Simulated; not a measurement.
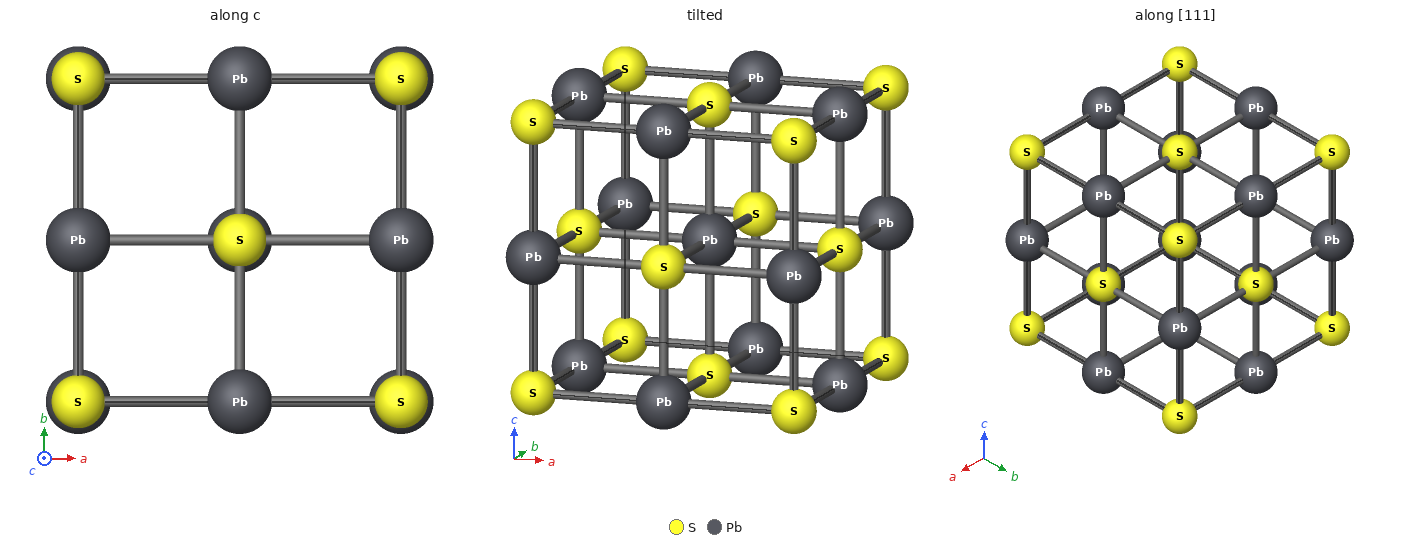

The figure gives a ball-and-stick picture of the atoms, viewed along the c axis, slightly off an axis and along [111]. The edges of the conventional unit cell are marked. Cell: a = 5.975 Å, b = 5.975 Å, c = 5.975 Å, α = 90.00°, β = 90.00°, γ = 90.00°.

- The stoichiometry is PbS.
- It is face-centred cubic, space group Fm-3m (No. 225).
- Among the common structure types it is rock salt (NaCl type).
- Content of the cell: 4 Pb, 4 S (Z = 4).
- The S atoms are each bonded to six Pb in an octahedral arrangement at about 3.0 Å. Pb is linked to six S in an octahedral arrangement at about 3.0 Å.
- The bonds build a three-dimensional framework.

The cell started as a structure listed in the Materials Project, with elements exchanged, so it need not be a known form of the compound. This is the structure after a relaxation with DFT r2SCAN, scalar-relativistic, plane waves, PAW.

Cost: the r2SCAN cell relaxation behind this (2 atoms in its input) took 30 s of wall time on one thread (processor not recorded). The program was a development build.
